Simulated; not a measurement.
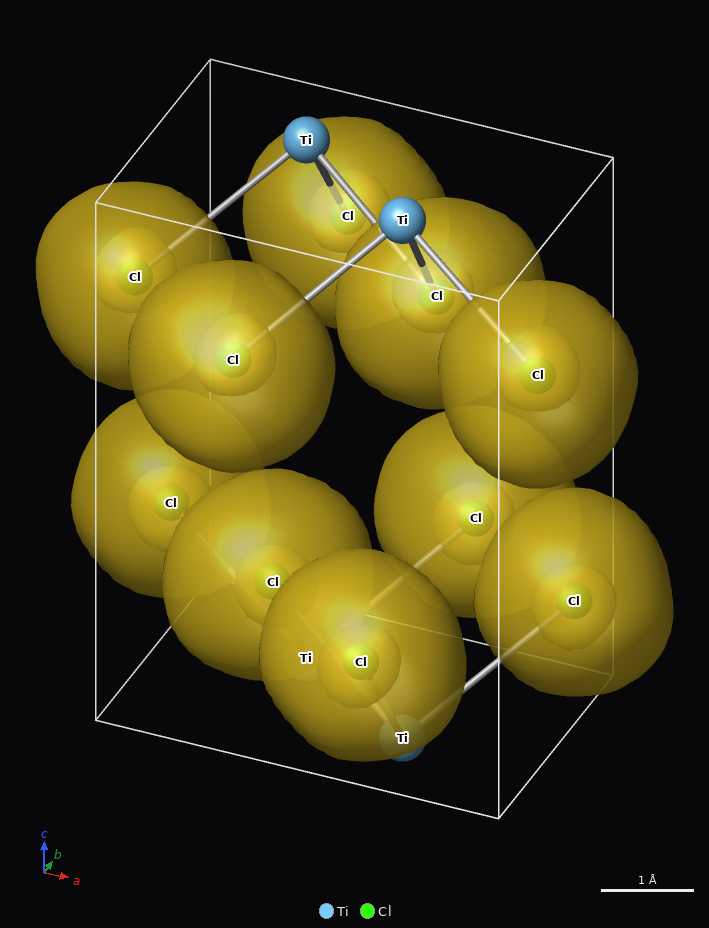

TiCl$_{3}$. Isosurface of the electron localisation function at 0.75 (yellow), seen slightly off an axis. Core shells and regions of very low density are left out. Sticks mark near contacts.

Space group P-31m; a structure from a database of computed crystals, not necessarily the ambient phase; spin-polarised.

All numbers below come from DFT PBE+D3(BJ), scalar-relativistic, plane waves, PAW.

Question: Identify the bonds, lone pairs and shells in this picture.

Answer: At this value the surface marks out six regions wrapped around Cl (the valence shell of each), counted in one cell of 8 atoms. Any copies at cell faces, edges or corners count once. Along the contacts the grid gives the following. Ti–Cl (2.41 Å): the ELF peaks at about 0.85 in the valence shell of Cl, 0.8 Å from its nucleus, and is about 0.40 at the midpoint.

The PBE+D3(BJ) cell relaxation behind this (8 atoms in its input) took 4.5 min on 2 threads of Intel Xeon at 2.7 GHz, with a peak memory of 0.82 GiB. The host was shared with other jobs. The program was a development build.
